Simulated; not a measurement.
**TiAl3: 5 runs along one coordinate**

System: TiAl3 (Pm-3m, 4 atoms in the cell).
Method: Kohn-Sham DFT of a periodic cell, PBEsol, built-in PAW, no spin polarisation.

The 5 runs differ only in the geometry, by an even scaling of the cell at fixed fractional positions. The structure derives from a Materials Project entry.

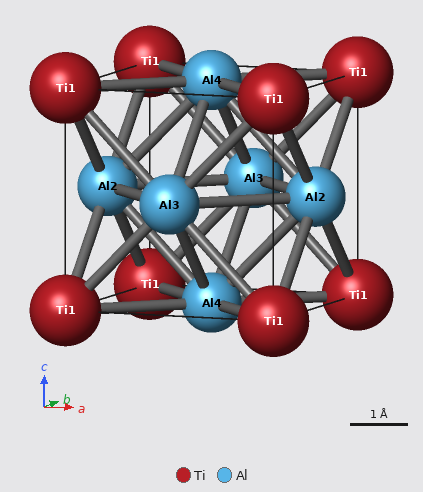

Figure 1. The structure of run 3 (ball-and-stick view of the cell of the calculation, seen slightly off an axis; atoms are numbered from 1 in the order of the input).

### Input of run 3
```yaml
crystal:
  lattice:
    - [3.9818685118, 0.0, 0.0]
    - [0.0, 3.9818685118, 0.0]
    - [0.0, 0.0, 3.9818685118]
  atoms:
    - { symbol: Ti, position: [0.0, 0.0, 0.0] }
    - { symbol: Al, position: [0.0, 0.5, 0.5] }
    - { symbol: Al, position: [0.5, 0.0, 0.5] }
    - { symbol: Al, position: [0.5, 0.5, 0.0] }
hamiltonian:
  xc: pbesol
  pseudopotentials: { kind: paw }
kpoints:
  mp_grid: { grid: [7, 7, 7] }
scf:
  occupations: { method: fermi_dirac, width: 0.05 }
output:
  forces: true
  stress: true
  eigenvalues: true
```

Command:
```bash
dft run input.yaml --threads 2 --pin off --max-ram 5632MiB --backend cpu --events-out ev --progress --plain --runs-dir out
```

Lattice vectors (Å) and fractional positions of run 3:
```
   3.981869    0.000000    0.000000
   0.000000    3.981869    0.000000
   0.000000    0.000000    3.981869
Ti  0.000000  0.000000  0.000000
Al  0.000000  0.500000  0.500000
Al  0.500000  0.000000  0.500000
Al  0.500000  0.500000  0.000000
```

Run 4 differs from it as follows:
```diff
-    - [3.9818685118, 0.0, 0.0]
-    - [0.0, 3.9818685118, 0.0]
-    - [0.0, 0.0, 3.9818685118]
+    - [4.0077255254, 0.0, 0.0]
+    - [0.0, 4.0077255254, 0.0]
+    - [0.0, 0.0, 4.0077255254]
```

### Results, with one run withheld

```csv
run,volume per atom (Å³),"free energy per atom, from the lowest run given (meV)",pressure (GPa)
1,14.545,16.56,7.06
2,15.164,0.00,1.70
3,15.783,2.16,−2.67
4,16.093,?,?
5,16.402,19.61,−6.24
```

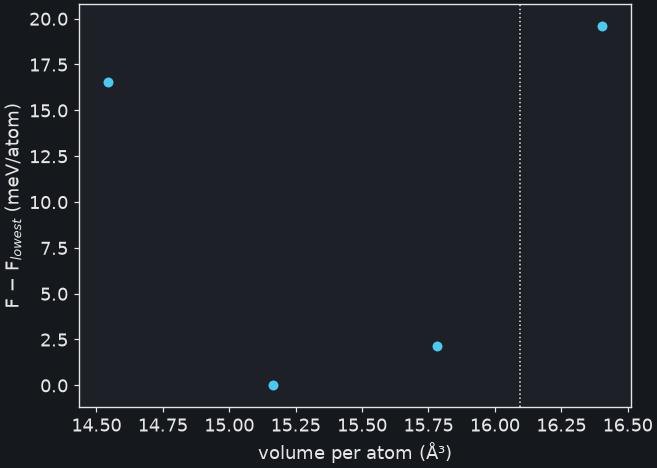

Figure 2. Free energy per atom of the runs given; the dotted line marks run 4.

What should run 4 give?

A quadratic polynomial in V^(−2/3) (the Birch–Murnaghan form), fitted to the 4 runs given, misses them by under 0.01 meV per atom. With x = V^(−2/3) − 0.16122 Å⁻², it reads F = −1.1093 − 370.68 x + 4.6107e+05 x² (meV per atom). At run 4 it gives 9.17 meV per atom, and the run itself gives 9.17. The slope of the fit gives a pressure −dF/dV of −4.55 GPa there, and the run prints −4.55 GPa. The fit has its minimum at 15.390 Å³ per atom, where V d²F/dV² gives 111 GPa: the bulk modulus at this level, since symmetry fixes the shape and the positions.

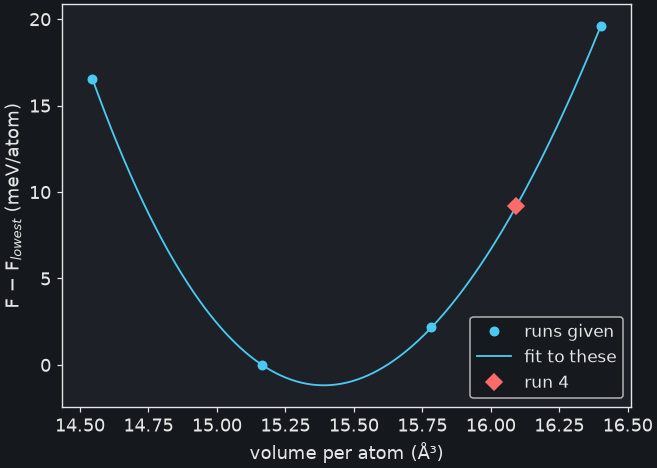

Figure 3. The fit and the withheld run.

### Output, shortened to warnings, some set-up lines, iterations and results (run 4)
```
Basis set: ecut = 420 eV, 1237 PW (Γ), exchange–correlation on 54×54×54 points (8 copies of the dense FFT grid, shifted against one another)
Symmetry: 48 space group operations
k-points: 20 of 343
Initial density: superposition of atomic densities (neutral atoms: chi_scale 0, normalization atom), corrected by the library's trained network
[...]
SCF iter   1: F=—  HF=-4049.022920 eV  |F-HF|=—  |Δ(HF+E_count)|=         —  Δρ=2.88e-3  dr2=6.47e-3  ethr=1.77e-3  ⟨swp⟩=5.8  Hψ=1739  notcnv=0
SCF iter   2: F=—  HF=-4049.021279 eV  |F-HF|=—  |Δ(HF+E_count)|=   1.64e-3  Δρ=1.53e-3  dr2=2.05e-3  ethr=3.08e-5  ⟨swp⟩=1.9  Hψ=510  notcnv=0
SCF iter   3: F=—  HF=-4049.020791 eV  |F-HF|=—  |Δ(HF+E_count)|=   4.88e-4  Δρ=1.64e-4  dr2=2.01e-5  ethr=9.74e-6  ⟨swp⟩=2.6  Hψ=516  notcnv=0
SCF iter   4: F=—  HF=-4049.020930 eV  |F-HF|=—  |Δ(HF+E_count)|=   1.39e-4  Δρ=2.78e-5  dr2=5.11e-7  ethr=9.59e-8  ⟨swp⟩=2.3  Hψ=456  notcnv=0
SCF iter   5: F=-4049.020930 eV  HF=-4049.020930 eV  |F-HF|=7.61e-9  |Δ(HF+E_count)|=   8.33e-8  Δρ=4.36e-6  dr2=1.54e-8  ethr=2.43e-9  ⟨swp⟩=1.6  Hψ=377  notcnv=0
SCF iter   6: F=-4049.020930 eV  HF=-4049.020930 eV  |F-HF|=6.56e-10  |Δ(HF+E_count)|=   3.79e-9  Δρ=8.60e-7  dr2=8.99e-10  ethr=7.33e-11  ⟨swp⟩=1.6  Hψ=837  notcnv=0
SCF 1 converged in 6 iterations: F = -4049.020930 eV  dr2 = 8.99e-10
SCF converged after 6 iterations
Free energy (F): -4049.020930 eV
Harris-Foulkes:  -4049.020930 eV  (|F-HF|=6.56e-10)
Internal energy: -4048.996032 eV  (E = F + TS)
E sigma→0 (E₀):  -4049.008481 eV
Entropy (-TS):   -0.024898 eV (-6.224 meV/atom)
Fermi energy:    9.989852 eV
--- Per-component energies (eV) ---
  E_band       = -155.978774
  E_kinetic    = 342.913895
  E_local      = -1204.563348  (includes V_loc(G=0)·N_el)
  E_nonlocal   = 41.629668
  E_hartree    = 528.354671
  E_xc         = -215.630408
  E_vxc        = -209.941561  (∫ρ·V_xc dr)
  E_paw        = -2387.729401  (= ΣΔE_a)
  E_vpaw       = -182.727950  (= ΣTr[D̂ρ^β])
  E_aug_tail   = 0.000110  (compensation charges beyond the density's cutoff)
  E_ewald      = -1154.168019
  E_core_change = 0.196801  (= ΣΔE_core)
  E_smearing   = -0.024898  (= −TS)
  E_closure    = 0.000000  (closes the sum)
  Σ components = -4049.020930   (vs F -4049.020930, Δ=0.00e0)
--- Forces (eV/Å), atoms counted from 1 ---
  atom   1  Ti    -0.00000000     0.00000000     0.00000000
  atom   2  Al     0.00000000     0.00000000    -0.00000000
  atom   3  Al     0.00000000    -0.00000000    -0.00000000
  atom   4  Al     0.00000000     0.00000000    -0.00000000
  max |Σ_I F_I| component: 6.90e-31 eV/Å
--- Stress (GPa, compression-positive) ---
       -4.548138       0.000000       0.000000
        0.000000      -4.548138       0.000000
        0.000000       0.000000      -4.548138
  P = ⅓ Tr σ = -4.5481 GPa (-45.481 kbar)
```
